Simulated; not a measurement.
This input was run:

```yaml
crystal:
  lattice:
    - [2.193, 1.2661291403, 10.1656666667]
    - [-2.193, 1.2661291403, 10.1656666667]
    - [0.0, -2.5322582807, 10.1656666667]
  atoms:
    - { symbol: Bi, position: [0.6, 0.6, 0.6] }
    - { symbol: Bi, position: [0.4, 0.4, 0.4] }
    - { symbol: Te, position: [0.7905, 0.7905, 0.7905] }
    - { symbol: Te, position: [0.2095, 0.2095, 0.2095] }
    - { symbol: Te, position: [0.0, 0.0, 0.0] }
hamiltonian:
  xc: pbesol
  pseudopotentials: { kind: paw }
kpoints:
  mp_grid: { grid: [7, 7, 7] }
  band_path:
    path:
      - [[0.0, 0.0, 0.0], [0.5, 0.0, 0.0], [0.5, 0.1770083925, -0.1770083925]]
      - [[0.8229916075, 0.5, 0.1770083925], [0.5, 0.5, 0.5], [0.0, 0.0, 0.0], [0.3385041962, 0.0, -0.3385041962]]
      - [[0.6614958038, 0.3385041962, 0.0], [0.5, 0.5, 0.0], [0.6614958038, 0.6614958038, 0.1770083925], [0.5, 0.5, 0.5]]
      - [[0.5, 0.0, 0.0], [0.8229916075, 0.3385041962, 0.3385041962]]
    npoints: 14
scf:
  occupations: { method: fermi_dirac, width: 0.05 }
  n_extra_bands: 12
output:
  forces: true
  stress: true
  eigenvalues: true
  fatbands: true
```

System: Bi₂Te₃, space group R-3m (No. 166), 5 atoms in the primitive cell.

Method: PBEsol, built-in PAW, no spin polarisation, no spin-orbit coupling, 7×7×7 k mesh, 420 eV cutoff, Fermi-Dirac smearing of 0.05 eV.

What does the calculation give for the electronic structure? The path is Γ–L–B1|B–Z–Γ–X|Q–F–P1–Z|L–P.

The material is gapped. The gap along this path is 0.24 eV and direct: both edges lie at Γ. The top valence level at Γ is a single band, not degenerate (spin aside). The top valence band spans 1.6 eV and the lowest conduction band 1.9 eV. The direct gaps are 1.78 eV at F, 1.04 eV at L and 0.24 eV at Γ.

Spin-orbit coupling is left out, which matters for Bi and Te and can close so small a gap. The PAW data sets were made with another functional. With spin-orbit coupling the bands at Γ invert, which makes this a topological insulator. In reduced coordinates of the cell that was run, L is (0.5, 0, 0), B1 is (0.5, 0.177, −0.177), B is (0.823, 0.5, 0.177), Z is (0.5, 0.5, 0.5), X is (0.339, 0, −0.339), Q is (0.661, 0.339, 0), F is (0.5, 0.5, 0), P1 is (0.661, 0.661, 0.177) and P is (0.823, 0.339, 0.339).

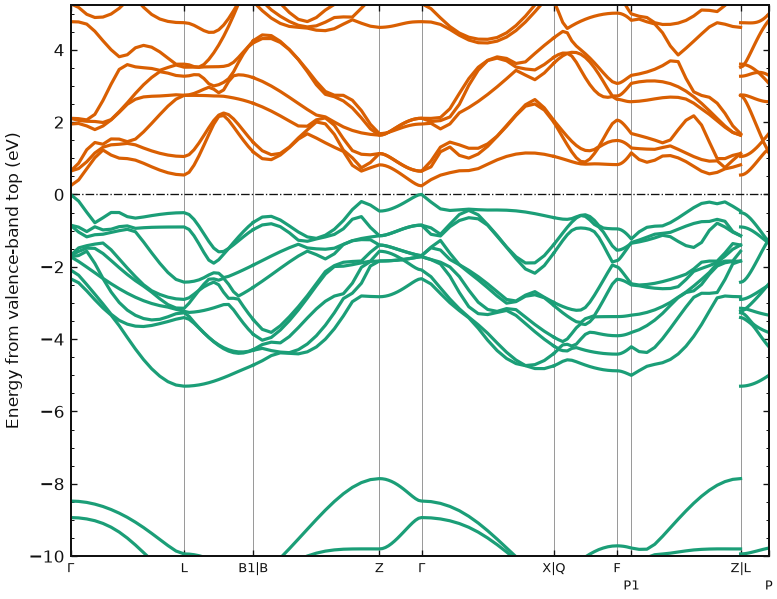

Band structure. Energies are counted from the top of the valence band.

Run time: the PBEsol band structure behind this (5 atoms in its input) took 58 s of wall time on 2 threads of Intel Xeon at 2.5 GHz (Skylake/Cascade Lake), with a peak memory of 0.8 GiB. The command was `dft run input.yaml --threads 2 --pin off --max-ram 5632MiB --backend cpu --events-out ev --progress --plain --runs-dir out`. The host was shared, and the program was a development build.
